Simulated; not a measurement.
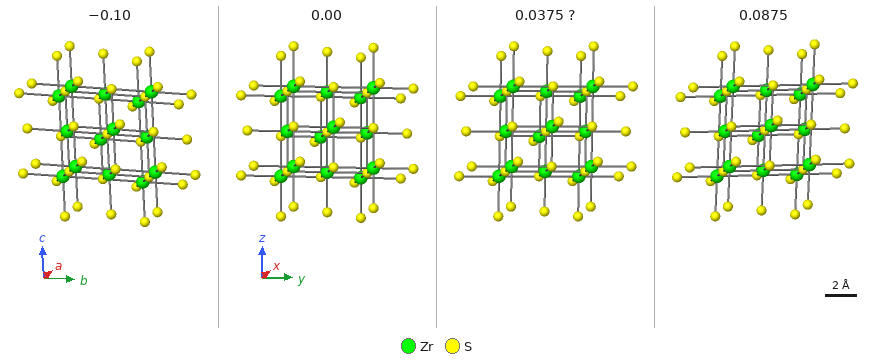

Crystalline ZrS (Fm-3m): the cell is strained in shear in the yz plane, with the atoms kept at their fractional coordinates. x, y and z are the Cartesian axes of the input. A ball-and-stick model of the conventional cell (4 times the calculation's cell), seen along the a axis, with a slight tilt. Lengths and directions refer to the drawn axes.

Level of theory: DFT r2SCAN, scalar-relativistic, plane waves, PAW. Settings: plane-wave cutoff 500 eV; k-point mesh 16 × 16 × 16; occupations gaussian; smearing width 0.15 eV; no spin polarisation. Energies (free energies at the smearing named) are counted from the cell as listed in its source, which wasn't relaxed.

```csv
engineering shear strain,energy change (meV/atom)
−0.1000,15.6
−0.0500,4.1
0.0000,0.0
0.0125,0.3
0.0250,1.1
0.0375,?
0.0625,6.3
0.0750,9.0
0.0875,12.1
```

> Fill in the missing row.

A straight line between the two neighbours gives 2.8 meV/atom. A cubic through the four nearest rows (0.0125, 0.0250, 0.0625, 0.0750) gives, with Lagrange weights, (−0.3000)(0.3) + (1.0000)(1.1) + (0.5000)(6.3) + (−0.2000)(9.0) = 2.4 meV/atom. The calculation gives 2.4 meV/atom, so the cubic is right to the digits shown and the straight line 0.4 meV/atom too high, as the curve bends upwards here.

The whole profile:

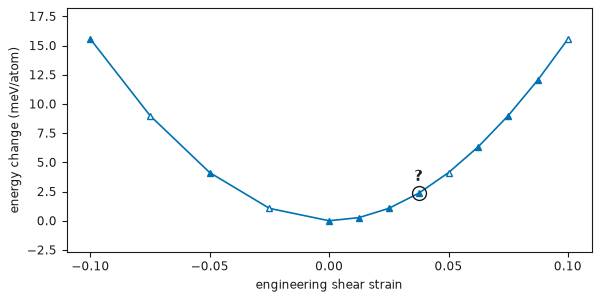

Run times: 9 of the runs behind this (r2SCAN single point; inputs of 2 atoms) took 36 to 52 s of wall time each (median 40 s), on one thread of AMD EPYC (Zen 3) or Intel Xeon at 2.7 GHz. Launch command: `dft run input.yaml --threads 1 --pin off --max-ram 2560MiB --backend cpu --events-out ev --progress --plain --runs-dir out`. The hosts were shared, and the program was a development build.
